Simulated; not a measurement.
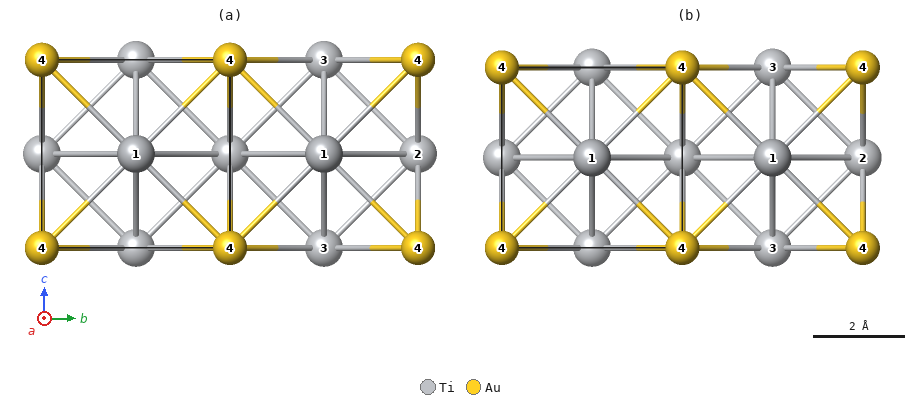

The structure of crystalline Ti₃Au (set up in Pm-3m) (coarse preliminary run) before (left) and after (right) a relaxation, at one scale.

Style: ball-and-stick. Shown: the cell of the calculation, repeated 1 × 2 × 1 with one cell outlined, along the a axis.

Theory: DFT LDA, scalar-relativistic, plane waves, PAW.

Input
```yaml
crystal:
  lattice:
    - [4.147, 0.0, 0.0]
    - [0.0, 4.147, 0.0]
    - [0.0, 0.0, 4.147]
  atoms:
    - { symbol: Ti, position: [0.0, 0.5, 0.5] }
    - { symbol: Ti, position: [0.5, 0.0, 0.5] }
    - { symbol: Ti, position: [0.5, 0.5, 0.0] }
    - { symbol: Au, position: [0.0, 0.0, 0.0] }
basis:
  ecutwfc: 420
kpoints:
  mp_grid: { grid: [6, 6, 6] }
hamiltonian:
  xc: lda
scf:
  occupations: { method: gaussian, width: 0.1 }
output:
  forces: true
  stress: true
  eigenvalues: true
relax:
  adjacent_minimum: "off"
  f_tol: 0.05
  max_steps: 80
  cell: { stress_tol: 0.5 }
```

Question: Summarise the run.

Answer: The energy falls by 0.441 eV per cell of the calculation in 3 accepted moves (4 points after the start). All forces vanish by symmetry, so only the cell relaxes. Pressure: −15.12 GPa at the start and −0.05 GPa at the end. The SCF was repeated once at an unchanged geometry on a basis and grid sized afresh for the cell, which shifted the energy by 1.3 meV per cell of the calculation at most. The atoms keep their places relative to the cell (all moves are under 0.005 Å). Cell: a = b = c 4.147 → 3.979 Å (−4.1 %). Volume −11.7 %. Some distances before and after: Ti1–Ti2 2.932 → 2.813 Å, Ti1–Au4 2.932 → 2.813 Å. The space group stays Pm-3m (No. 221).

The LDA cell relaxation behind this (4 atoms in its input) needed 17 s on one thread (processor not recorded). The program was a development build.
